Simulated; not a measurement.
Run report: Zn$_{8}$WO$_{8}$, nudged elastic band (part 3 of 3)

Zn$_{8}$WO$_{8}$ (slab, 17 atoms in the cell); DFT PBE, scalar-relativistic, plane waves, PAW, PAW set soft_1, no spin polarisation; cutoff 420 eV, 3×3×1 k-mesh, Gaussian smearing of 0.05 eV. The structure derives from an entry of the Crystallography Open Database. The input holds or restrains some coordinates. It belongs to a series of runs on one base structure; here: band between the two ends.

Geometry of the input (Å; fractional positions):
```
6.4988  0.0000  0.0000
-3.2494  5.6281  0.0000
0.0000  0.0000  16.5903
Zn 0.1667  0.3333  0.0603
Zn 0.3153  0.1631  0.2035
O  0.1880  0.3760  0.1774
O  0.3456  0.2038  0.3180
Zn 0.1667  0.8333  0.0603
Zn 0.3475  0.6951  0.2398
O  0.1480  0.8194  0.1826
O  0.4345  0.8691  0.3430
Zn 0.6667  0.3333  0.0603
Zn 0.8478  0.1631  0.2035
O  0.6644  0.3287  0.1761
O  0.8583  0.2038  0.3180
Zn 0.6667  0.8333  0.0603
Zn 0.8269  0.6537  0.2392
O  0.6714  0.8194  0.1826
O  0.7643  0.5286  0.3499
W  0.5989  0.1977  0.3613
```

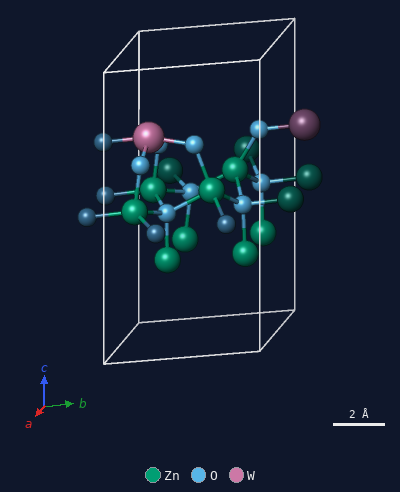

The input geometry (ball-and-stick view of the cell of the calculation, with the vacuum cut short, seen slightly off an axis; neighbours outside the cell are drawn fainter). An atom can appear more than once, as a periodic image.

**Output, continued**
```
  k-point 2: bands = ["-75.5420", "-40.0738", "-40.0378", "-39.7662", "-18.9811", "-18.7309", "-18.5302", "-18.4479", "-18.3790", "-18.1921", "-18.1497", "-15.6085", "-7.2146", "-7.1208", "-7.0805", "-7.0416", "-7.0077", "-6.9225", "-6.8775", "-6.8273", "-6.7999", "-6.7472", "-6.7422", "-6.7222", "-6.6945", "-6.6542", "-6.6488", "-6.6304", "-6.6130", "-6.5805", "-6.5601", "-6.5384", "-6.4443", "-6.4386", "-6.4183", "-6.3880", "-6.3362", "-6.3166", "-6.2836", "-6.2367", "-6.2094", "-6.1856", "-6.1254", "-6.0990", "-6.0487", "-5.9179", "-5.8439", "-5.8174", "-5.6740", "-5.6155", "-5.4474", "-5.4059", "-5.3753", "-5.2243", "-5.2069", "-5.0059", "-4.8810", "-4.7594", "-4.7275", "-4.5248", "-4.2899", "-3.9884", "-3.8400", "-3.6057", "-3.5114", "-3.4038", "-3.1261", "-3.0457", "-2.8976", "-2.5755", "-2.5360", "-2.3023", "-1.9639", "-1.8484", "-1.3476", "-1.0049", "-0.3443", "-0.2454", "-0.0970", "-0.0583", "-0.0281", "1.7403", "2.0403", "2.2803", "2.5466", "2.5869", "3.7595", "3.8538", "4.0003", "4.2384", "4.5202", "4.6123", "5.2854", "5.3655", "5.4938", "5.7147"]
  k-point 4: bands = ["-75.5420", "-40.0738", "-40.0378", "-39.7662", "-18.9953", "-18.7209", "-18.5267", "-18.4426", "-18.3539", "-18.2571", "-18.1130", "-15.6102", "-7.2466", "-7.0849", "-7.0785", "-7.0714", "-7.0241", "-6.9001", "-6.8657", "-6.8044", "-6.7950", "-6.7696", "-6.7466", "-6.7247", "-6.7045", "-6.6432", "-6.6413", "-6.6301", "-6.6094", "-6.5918", "-6.5548", "-6.5329", "-6.4505", "-6.4286", "-6.4201", "-6.4009", "-6.3167", "-6.3135", "-6.2935", "-6.2491", "-6.2023", "-6.1778", "-6.1185", "-6.1077", "-6.0516", "-5.9516", "-5.8402", "-5.8361", "-5.6399", "-5.5958", "-5.4476", "-5.3922", "-5.3630", "-5.2074", "-5.1861", "-4.8988", "-4.8832", "-4.8279", "-4.7771", "-4.5707", "-4.2106", "-3.9412", "-3.8354", "-3.7219", "-3.5551", "-3.4222", "-3.2081", "-2.9092", "-2.8924", "-2.5966", "-2.5643", "-2.3240", "-1.9456", "-1.8454", "-1.3208", "-1.0208", "-0.3976", "-0.2555", "-0.1042", "-0.0529", "-0.0066", "1.6464", "2.1312", "2.3078", "2.5420", "2.5772", "3.7660", "3.8901", "4.0542", "4.1505", "4.4160", "4.7808", "5.1802", "5.4269", "5.5007", "5.6599"]
this run last wrote the band of iteration 30 to [file]; this run last wrote the band within `neb.f_tol` of iteration 22 to [file]
--- NEB band (9 images, 30 band iterations, 4926 SCF iterations) ---
  forward barrier  = 1.577541 eV
  backward barrier = 1.577541 eV
  lagrangian_above_aufbau_ev (what the smearing adds, to first order; not taken off the barriers): saddle image -0.022234 eV, end points -0.012807 and -0.012807 eV
  climbing image's point = a first-order saddle point (lowest curvatures found: -0.92 and 0.11 eV/Å²)
  energies are F+E_penalty+E_count in eV, relative to image 0
  image     s (Å)  Δ vs image 0  max|band force component| (eV/Å)
      0    0.0000      0.000000                                 —
      1    1.1474      1.483289                          3.029e-3
      2    2.2949      1.469869                          1.442e-2
      3    3.4423      0.020329                          2.474e-2
  *   4    4.5897      1.577541                          1.396e-2
      5    5.3446      1.541580                          1.568e-2
      6    6.0994      1.546630                          1.421e-2
      7    6.8543      0.173971                          2.445e-2
      8    7.6093     -0.000000                                 —
  saddle-point geometry (image 4):
  cell:  # Å, volume = 606.8069 Å³
    - [6.4988, 0.0, 0.0]
    - [-3.2494, 5.628126, 0.0]
    - [0.0, 0.0, 16.590272]
  atoms:
    - { symbol: Zn, position: [0.1666667, 0.3333333, 0.06027629999999999] }
    - { symbol: Zn, position: [0.33096859419481534, 0.16367032604258927, 0.21185248688836825] }
    - { symbol: O, position: [0.15503841016570963, 0.3290261390379128, 0.1824374473413674] }
    - { symbol: O, position: [0.3523366649513674, 0.19193589727164953, 0.3317245554058001] }
    - { symbol: Zn, position: [0.1666667, 0.8333333, 0.06027629999999999] }
    - { symbol: Zn, position: [0.33739942413879265, 0.6618181900984209, 0.22448514930556] }
    - { symbol: O, position: [0.17363016567755635, 0.8265796543824362, 0.1829006919741839] }
    - { symbol: O, position: [0.3736488510340175, 0.6292066350510581, 0.34629996050832723] }
    - { symbol: Zn, position: [0.6666667, 0.3333333, 0.06027629999999999] }
    - { symbol: Zn, position: [0.8304926762418062, 0.16788396231047245, 0.24220716015052837] }
    - { symbol: O, position: [0.6676085743032272, 0.33199331287178396, 0.17741377378511555] }
    - { symbol: O, position: [0.7972099824127546, 0.2092135769018136, 0.34894796959399044] }
    - { symbol: Zn, position: [0.6666667, 0.8333333, 0.06027629999999999] }
    - { symbol: Zn, position: [0.8363568596435043, 0.6684699321658687, 0.21167476697861745] }
    - { symbol: O, position: [0.6708782745739121, 0.8449394759798637, 0.18246305244629077] }
    - { symbol: O, position: [0.8114001785091647, 0.6522712719288559, 0.33171110412299665] }
    - { symbol: W, position: [0.5254040251323302, 0.478143965676304, 0.37297685594100716] }
```

**The last band as extended XYZ (Å, eV, eV/Å)**
```
17
Lattice="6.4988 0.0000 0.0000 -3.2494 5.6281 0.0000 0.0000 0.0000 16.5903" Properties=species:S:1:pos:R:3:forces:R:3 image=0 energy=-41471.61147
Zn    0.0000    1.8760    1.0000    0.0000   0.0789  -0.2842
Zn    1.5192    0.9182    3.3759   -0.0036   0.0130  -0.0066
O     0.0000    2.1161    2.9437    0.0000  -0.0015   0.0069
O     1.5834    1.1473    5.2762    0.0083  -0.0012  -0.0026
Zn   -1.6247    4.6901    1.0000    0.0349  -0.1539   0.2847
Zn    0.0000    3.9119    3.9792   -0.0001  -0.0075  -0.0034
O    -1.7007    4.6115    3.0287    0.0020  -0.0060   0.0092
O     0.0000    4.8912    5.6896   -0.0002   0.0009   0.0159
Zn    3.2494    1.8760    1.0000    0.0000   0.2318  -0.3034
Zn    4.9796    0.9182    3.3759    0.0035   0.0130  -0.0065
O     3.2494    1.8502    2.9215    0.0001  -0.0122   0.0028
O     4.9153    1.1473    5.2763   -0.0081  -0.0008  -0.0029
Zn    1.6247    4.6901    1.0000   -0.0349  -0.1539   0.2847
Zn    3.2494    3.6792    3.9686    0.0000   0.0065   0.0001
O     1.7007    4.6115    3.0287   -0.0019  -0.0060   0.0092
O     3.2493    2.9748    5.8041    0.0002   0.0018  -0.0106
W     3.2494    1.1130    5.9948   -0.0001  -0.0030   0.0067
17
Lattice="6.4988 0.0000 0.0000 -3.2494 5.6281 0.0000 0.0000 0.0000 16.5903" Properties=species:S:1:pos:R:3:forces:R:3 image=1 energy=-41470.12818
Zn    0.0000    1.8760    1.0000    0.0005   0.1221   0.0034
Zn    1.5659    0.8907    3.5207    0.0006  -0.0004  -0.0004
O    -0.0008    1.9783    3.0167    0.0010   0.0025   0.0003
O     1.7266    1.0310    5.4948    0.0001   0.0019   0.0007
Zn   -1.6247    4.6901    1.0000    0.1017  -0.0873   0.0404
Zn    0.0005    3.7583    4.0281   -0.0012  -0.0017  -0.0002
O    -1.6273    4.6367    2.9966   -0.0025   0.0002  -0.0001
O     0.0155    4.2545    5.7735   -0.0108   0.0132   0.0004
Zn    3.2494    1.8760    1.0000    0.0007   0.0517  -0.0819
Zn    4.9311    0.8917    3.5238    0.0014  -0.0007  -0.0002
O     3.2487    1.8610    2.9983   -0.0003  -0.0002  -0.0006
O     4.7728    1.0376    5.4980    0.0079  -0.0014  -0.0058
Zn    1.6247    4.6901    1.0000   -0.1026  -0.0868   0.0375
Zn    3.2488    3.7604    3.6844    0.0002  -0.0012   0.0025
O     1.6288    4.6393    2.9950    0.0015  -0.0010  -0.0013
O     3.2477    3.3992    5.6929   -0.0019  -0.0026   0.0032
W     3.2477    1.6867    6.1061    0.0039  -0.0082   0.0020
17
Lattice="6.4988 0.0000 0.0000 -3.2494 5.6281 0.0000 0.0000 0.0000 16.5903" Properties=species:S:1:pos:R:3:forces:R:3 image=2 energy=-41470.14160
Zn    0.0000    1.8760    1.0000   -0.0323   0.1333   0.0551
Zn    1.5421    0.9018    3.4996   -0.0072   0.0055  -0.0049
O    -0.0610    1.9045    2.9977   -0.0133  -0.0181  -0.0055
O     1.7128    0.9638    5.4644   -0.0001  -0.0131  -0.0036
Zn   -1.6247    4.6901    1.0000    0.1116  -0.0642   0.0037
Zn    0.0133    3.7452    4.0381    0.0014  -0.0027   0.0046
O    -1.5273    4.6264    3.0130    0.0265  -0.0040   0.0029
O     0.5697    3.5332    5.7582    0.1347  -0.1731  -0.0043
Zn    3.2494    1.8760    1.0000    0.0485  -0.0199  -0.0786
Zn    4.8688    0.9331    3.6896   -0.0167   0.0115   0.0411
O     3.2264    1.8846    2.9938   -0.0034   0.0054  -0.0011
O     4.4922    1.1341    5.6949   -0.0772   0.0313   0.0507
Zn    1.6247    4.6901    1.0000   -0.1273  -0.0497   0.0417
Zn    3.2400    3.8279    3.5330   -0.0057   0.0150  -0.0371
O     1.5905    4.7238    2.9885   -0.0071   0.0196  -0.0021
O     3.3278    3.6447    5.4950    0.0201   0.0450  -0.0418
W     3.0076    2.0039    6.0795   -0.0523   0.0782  -0.0208
17
Lattice="6.4988 0.0000 0.0000 -3.2494 5.6281 0.0000 0.0000 0.0000 16.5903" Properties=species:S:1:pos:R:3:forces:R:3 image=3 energy=-41471.59114
Zn    0.0000    1.8760    1.0000   -0.1903   0.1242   0.2891
Zn    1.4955    0.8948    3.3714   -0.0158   0.0065  -0.0162
O    -0.1789    1.8847    3.0300   -0.0025   0.0058   0.0146
O     1.6028    0.9226    5.2844    0.0035  -0.0210  -0.0216
Zn   -1.6247    4.6901    1.0000    0.0629  -0.0306  -0.2443
Zn    0.0635    3.7129    3.9615   -0.0047   0.0034   0.0164
O    -1.4940    4.6094    2.9605    0.0007  -0.0030  -0.0061
O     0.7883    3.2797    5.7466    0.0096   0.0062   0.0218
Zn    3.2494    1.8760    1.0000    0.1873  -0.1133  -0.3222
Zn    4.7310    1.0229    4.0014   -0.0011   0.0003  -0.0524
O     3.1585    1.9257    2.9164    0.0058  -0.0071   0.0207
O     4.0225    1.4530    5.7860    0.0029  -0.0087   0.0149
Zn    1.6247    4.6901    1.0000   -0.2022   0.0981   0.2878
Zn    3.2141    3.8794    3.3620   -0.0090   0.0259  -0.0011
O     1.5208    4.8445    3.0300   -0.0068  -0.0111   0.0117
O     3.2236    3.7997    5.2780    0.0371   0.0024  -0.0216
W     2.3997    2.3709    6.0214    0.1226  -0.0779   0.0086
17
Lattice="6.4988 0.0000 0.0000 -3.2494 5.6281 0.0000 0.0000 0.0000 16.5903" Properties=species:S:1:pos:R:3:forces:R:3 image=4 energy=-41470.03393
Zn    0.0000    1.8760    1.0000   -0.0984   0.0035   0.1761
Zn    1.6191    0.9212    3.5147    0.0020   0.0027  -0.0016
O    -0.0616    1.8518    3.0267    0.0020  -0.0027  -0.0032
O     1.6661    1.0802    5.5034   -0.0018  -0.0070  -0.0011
Zn   -1.6247    4.6901    1.0000    0.0205  -0.0108  -0.1451
Zn    0.0422    3.7248    3.7243   -0.0040   0.0071  -0.0113
O    -1.5575    4.6521    3.0344    0.0006  -0.0017   0.0017
O     0.3837    3.5413    5.7452    0.0083  -0.0085   0.0059
Zn    3.2494    1.8760    1.0000    0.1312  -0.0760  -0.2063
Zn    4.8517    0.9449    4.0183   -0.0035   0.0116   0.0128
O     3.2599    1.8685    2.9433    0.0048  -0.0019   0.0006
O     4.5011    1.1775    5.7891    0.0015  -0.0054  -0.0069
Zn    1.6247    4.6901    1.0000   -0.0548   0.0845   0.1743
Zn    3.2632    3.7622    3.5117   -0.0070   0.0029   0.0000
O     1.6144    4.7554    3.0271    0.0024  -0.0075   0.0001
O     3.1536    3.6711    5.5032    0.0126   0.0041  -0.0029
W     1.8608    2.6911    6.1878   -0.0164   0.0050   0.0069
17
Lattice="6.4988 0.0000 0.0000 -3.2494 5.6281 0.0000 0.0000 0.0000 16.5903" Properties=species:S:1:pos:R:3:forces:R:3 image=5 energy=-41470.06989
Zn    0.0000    1.8760    1.0000   -0.0753  -0.0506   0.0322
Zn    1.6180    0.9532    3.6201    0.0007  -0.0007  -0.0101
O    -0.0376    1.8595    2.9919   -0.0053  -0.0032  -0.0020
O     1.6101    1.1977    5.6272    0.0078  -0.0195  -0.0102
Zn   -1.6247    4.6901    1.0000   -0.0069   0.0094  -0.1057
Zn   -0.0046    3.7560    3.5743    0.0034   0.0031   0.0154
O    -1.6363    4.7048    3.0505   -0.0011  -0.0088  -0.0001
O     0.1744    3.6616    5.5828   -0.0035   0.0049  -0.0022
Zn    3.2494    1.8760    1.0000    0.0692  -0.0435   0.0818
Zn    4.8668    0.9428    3.9831    0.0089  -0.0052  -0.0003
O     3.2832    1.8565    3.0044   -0.0070   0.0047  -0.0115
O     4.9246    0.8843    5.7925   -0.0200   0.0173  -0.0005
Zn    1.6247    4.6901    1.0000    0.0030   0.0947  -0.0017
Zn    3.2382    3.7540    3.6003    0.0005   0.0056  -0.0028
O     1.6205    4.7311    2.9847    0.0014   0.0042   0.0074
O     3.0355    3.6540    5.6073    0.0123   0.0019  -0.0040
W     1.5972    2.8519    6.2237    0.0120  -0.0141   0.0143
17
Lattice="6.4988 0.0000 0.0000 -3.2494 5.6281 0.0000 0.0000 0.0000 16.5903" Properties=species:S:1:pos:R:3:forces:R:3 image=6 energy=-41470.06484
Zn    0.0000    1.8760    1.0000   -0.0515  -0.1015   0.2020
Zn    1.6166    0.9884    3.7187   -0.0015   0.0241   0.0598
O    -0.0662    1.8266    3.0293   -0.0123  -0.0224   0.0087
O     1.6133    1.4574    5.7386    0.0004   0.1404   0.0628
Zn   -1.6247    4.6901    1.0000   -0.0052   0.0090  -0.1462
Zn   -0.0266    3.7517    3.5093   -0.0082   0.0060  -0.0260
O    -1.6330    4.7670    3.0231    0.0047   0.0294  -0.0181
O     0.0776    3.7025    5.4859   -0.0638   0.0210  -0.0463
Zn    3.2494    1.8760    1.0000    0.0451  -0.0968   0.2150
Zn    4.8670    0.8999    4.0391    0.0007  -0.0182   0.0335
O     3.3035    1.8238    3.0330    0.0188  -0.0225   0.0101
O     4.8899    0.3437    5.7811   -0.0179  -0.2956  -0.0117
Zn    1.6247    4.6901    1.0000   -0.0010   0.1658  -0.1742
Zn    3.2643    3.7492    3.5203    0.0091   0.0080  -0.0309
O     1.6212    4.6907    2.9397    0.0011  -0.0309  -0.0331
O     3.1686    3.6873    5.4981    0.0725   0.0223  -0.0619
W     1.6178    3.1685    6.1695    0.0089   0.1619  -0.0435
17
Lattice="6.4988 0.0000 0.0000 -3.2494 5.6281 0.0000 0.0000 0.0000 16.5903" Properties=species:S:1:pos:R:3:forces:R:3 image=7 energy=-41471.43750
Zn    0.0000    1.8760    1.0000   -0.0186  -0.1614   0.3859
Zn    1.6179    1.0249    3.8635   -0.0019   0.0761   0.3170
O    -0.0888    1.7821    3.0352   -0.0398  -0.0935  -0.0078
O     1.6144    1.7515    5.7465    0.0010   0.6336   0.0016
Zn   -1.6247    4.6901    1.0000   -0.0043   0.0618  -0.0915
Zn   -0.0627    3.7228    3.4566   -0.0768  -0.0613  -0.0977
O    -1.6312    4.8182    2.9820    0.0049   0.1136  -0.0936
O    -0.0296    3.6661    5.3778   -0.2491  -0.0832  -0.2150
Zn    3.2494    1.8760    1.0000    0.0159  -0.1532   0.3910
Zn    4.8702    0.8284    4.0631   -0.0006  -0.1573   0.0623
O     3.3250    1.7791    3.0360    0.0560  -0.0974  -0.0046
O     4.8820   -0.1012    5.8041   -0.0190  -0.9488   0.0245
Zn    1.6247    4.6901    1.0000   -0.0048   0.1774  -0.1411
Zn    3.3049    3.7190    3.4629    0.0696  -0.0574  -0.1019
O     1.6222    4.6610    2.9351    0.0062  -0.0692  -0.0209
O     3.2774    3.6489    5.3845    0.2498  -0.0783  -0.2260
W     1.6219    3.5920    6.0939    0.0115   0.8984  -0.1821
17
Lattice="6.4988 0.0000 0.0000 -3.2494 5.6281 0.0000 0.0000 0.0000 16.5903" Properties=species:S:1:pos:R:3:forces:R:3 image=8 energy=-41471.61147
Zn    0.0000    1.8760    1.0000    0.0349  -0.1539   0.2847
Zn    1.6247    1.0979    3.9792   -0.0001  -0.0075  -0.0034
O    -0.0760    1.7974    3.0287    0.0020  -0.0060   0.0092
O     1.6247    2.0772    5.6896   -0.0002   0.0008   0.0158
Zn   -1.6247    4.6901    1.0000    0.0000   0.0789  -0.2842
Zn   -0.1055    3.7322    3.3759   -0.0036   0.0130  -0.0066
O    -1.6247    4.9302    2.9437    0.0000  -0.0015   0.0069
O    -0.0413    3.9613    5.2762    0.0083  -0.0012  -0.0026
Zn    3.2494    1.8760    1.0000   -0.0349  -0.1539   0.2847
Zn    4.8741    0.8651    3.9686    0.0000   0.0065   0.0001
O     3.3254    1.7974    3.0287   -0.0019  -0.0060   0.0092
O     4.8740    0.1608    5.8041    0.0002   0.0017  -0.0106
Zn    1.6247    4.6901    1.0000    0.0000   0.2318  -0.3034
Zn    3.3549    3.7322    3.3759    0.0035   0.0130  -0.0065
O     1.6247    4.6643    2.9215    0.0001  -0.0121   0.0028
O     3.2906    3.9613    5.2763   -0.0082  -0.0008  -0.0029
W     1.6247    3.9270    5.9948   -0.0001  -0.0029   0.0067
```

Timing: the PBE path search behind this (17 atoms in its input) took 76 min (wall time) on 4 threads of Arm Neoverse V1, with a peak memory of 3.6 GiB. The command was `dft run input.yaml --threads 4 --pin off --max-ram 10240MiB --backend cpu --events-out ev --progress --plain --runs-dir out`. The host was shared, so the time is rough. The program was a development build.
